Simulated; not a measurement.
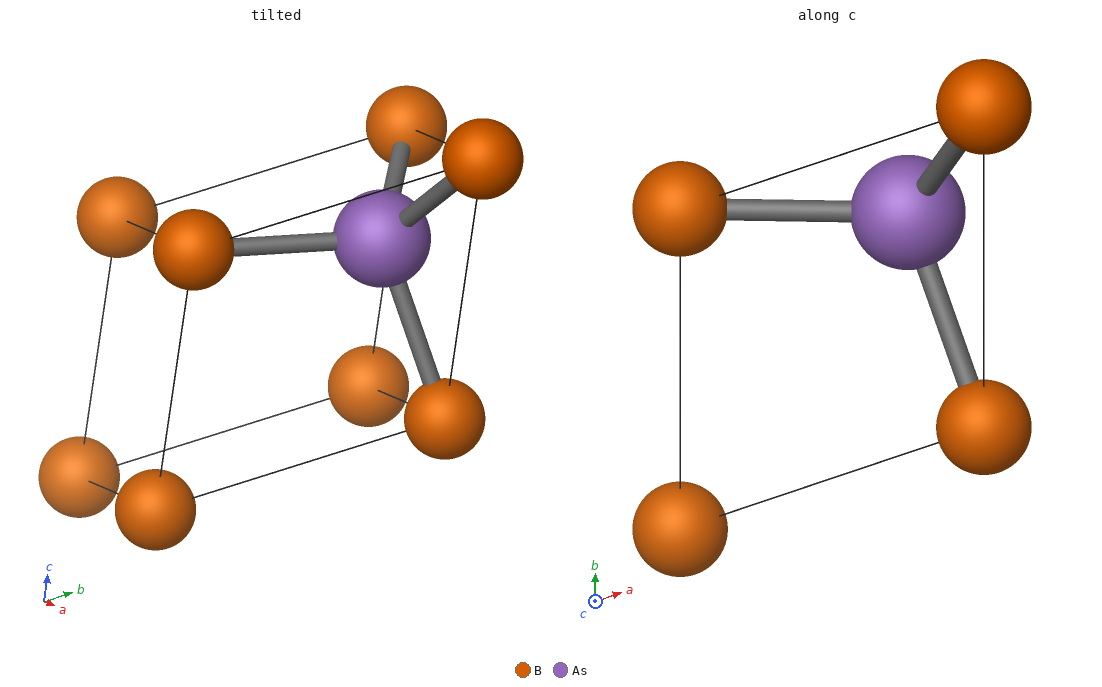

Drawn in the ball-and-stick manner and seen slightly off an axis and along the c axis. The outline marks the simulation cell.

The calculation's input:
```yaml
crystal:
  lattice:
    - [0.0, 2.3885, 2.3885]
    - [2.4720975, 0.0, 2.3885]
    - [2.4720975, 2.3885, 0.0]
  atoms:
    - { symbol: B, position: [0.0, 0.0, 0.0] }
    - { symbol: As, position: [0.75, 0.75, 0.75] }
basis:
  ecutwfc: 420
kpoints:
  mp_grid: { grid: [10, 10, 10] }
hamiltonian:
  xc: pbe
scf:
  occupations: { method: gaussian, width: 0.05 }
output:
  forces: true
  stress: true
  eigenvalues: true
  write_density: true
  write_potential: true
  elf: true
  volumetric_format: npy
```
Run as:
```sh
dft run input.yaml --threads 1 --pin off --max-ram 2560MiB --backend cpu --events-out ev --progress --plain --runs-dir out
```

Method: DFT PBE, scalar-relativistic, plane waves, PAW; E_cut = 420 eV, Brillouin-zone sampling on a 10×10×10 mesh, Gaussian smearing of 0.05 eV, no spin polarisation.

What does the calculation say: metal or gapped?

Answer. A semiconductor at this level, with a gap of 0.96 eV on the k-mesh (the true edges may lie between mesh points, so the gap can be somewhat smaller).

Give the pressure and its sign.

Answer. The computed pressure is -1.8 GPa (stretched: it would shrink). The stress isn't hydrostatic: its largest component is 6.6 GPa in size.

Origin of the cell: a structure as deposited in the Crystallography Open Database. The cell was then strained or its atoms displaced on purpose. An electronic-structure calculation with the program was run on it.

Timing: the PBE single point behind this (2 atoms in its input) took 2.1 s of wall time on one thread of Intel Xeon 6975P-C (Granite Rapids), with a peak memory of 0.39 GiB. The host was shared with other jobs. The program was a development build.
